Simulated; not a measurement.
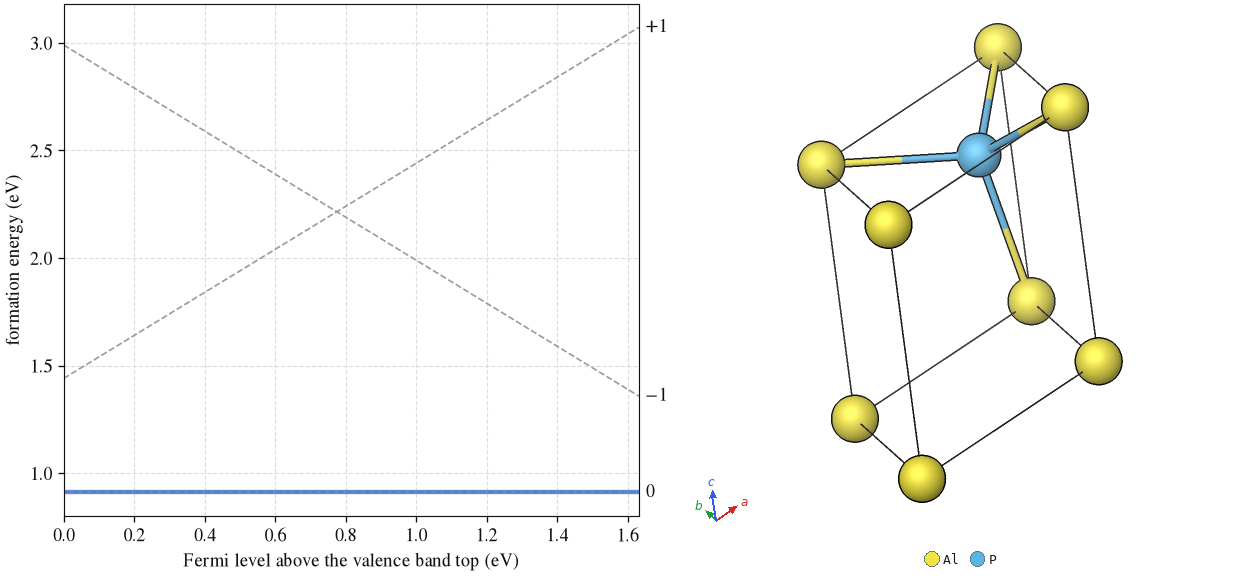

Caption: Formation energy of each charge state against the Fermi level for substitution (removed Al, added In) in AlP. The thick line follows the lowest charge state; the axis spans the host's computed gap. The cell is drawn beside the plot.

Of the charges run, 0 is the lowest at every Fermi level in the gap, so no transition level between them lies inside it. Of the charges run, the lowest is 0 at the valence band top, 0 at mid-gap and 0 at the conduction band bottom, 1.63 eV higher. With the Fermi level at mid-gap the formation energy is 0.9 eV against the elements' standard states.

Computed with an electronic-structure code: charge states of a point defect in a periodic supercell, each relaxed, energies over the elements' standard states with the Fermi level at the host's valence band top, point-charge and potential alignment terms added, no band filling term, levels over that top; plane waves with PAW datasets; energies extrapolated to zero smearing. Level: PBE, allowed.

```
                   setting                                         value
   host atoms in supercell                                            32
               wave cutoff                                        420 eV
                    k mesh                                         2×2×2
               occupations                                      Gaussian
            smearing width                                       0.01 eV
                   k shift                  (0.5, 0.5, 0.5) (mesh steps)
        start displacement                                           0 Å
               defect kind                                  substitution
           removed element                                            Al
             added element                                            In
              defect place  (0, 0, 0) (fraction of the host cell vector)
                  host gap                                      1.632 eV
static dielectric xx yy zz                         (10.38, 10.38, 10.38)
```

Cell as given: a = 3.894 Å, b = 3.894 Å, c = 3.894 Å, α = 60.00°, β = 60.00°, γ = 60.00°; 2 atoms.

Limits of the calculation: charged cell in a neutralising background; coarse k mesh; fractional moment from partly filled bands; narrow smearing for a metal; potential alignment in doubt; small supercell; symmetry that the supercell leaves at the site kept.

Wall-clock times with 32 atoms in the input: PBE single point, 3.9 s on 4 threads of Arm Neoverse V1; PBE relaxation (3 runs), 39 to 77 s each on 4 threads of Arm Neoverse N1. Launch command: `dft run input.yaml --threads 4 --pin off --max-ram 6144MiB --backend cpu --events-out ev --progress --plain --runs-dir out`. Each time covers all that its run computed. The machines were shared, so the times are rough. The program was a development build.
